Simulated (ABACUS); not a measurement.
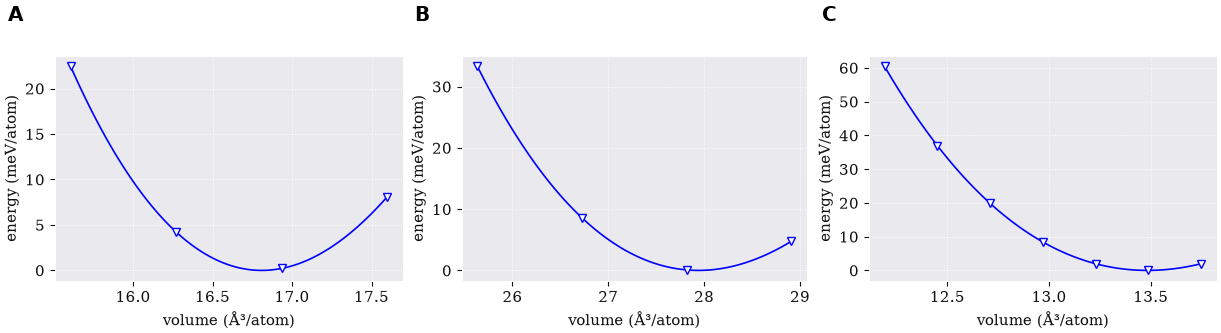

Each panel shows the energy against volume for one of these solids: Al, Fm-3m (No. 225); CdO, Fm-3m (No. 225); SnSe, Fm-3m (No. 225).

How it was computed, with ABACUS 3.10.1: DFT in plane waves or numerical atomic orbitals with pseudopotentials, no spin polarisation; energies at scaled volumes of the given cell, shape and fractions fixed, counted from the fit's minimum, third-order Birch-Murnaghan fit. Level: BP86.

Q: Match the panels to the solids.

A: A is Al (energy from 0.22 meV/atom to 22.44 meV/atom, V0 16.81 Å³/atom, B0 74.9 GPa); B is SnSe (energy from 0.08 meV/atom to 33.31 meV/atom, V0 27.94 Å³/atom, B0 48.1 GPa); C is CdO (energy from 0.00 meV/atom to 60.46 meV/atom, V0 13.48 Å³/atom, B0 127 GPa).

Time and hardware: 17 of the runs behind this (BP86 equation of state) took 1.2 to 65 s of wall time each (median 10 s), on 4 MPI ranks of AMD EPYC 9R45 (Zen 5) or Intel Xeon Platinum 8488C (Sapphire Rapids). The hosts were shared with other jobs.
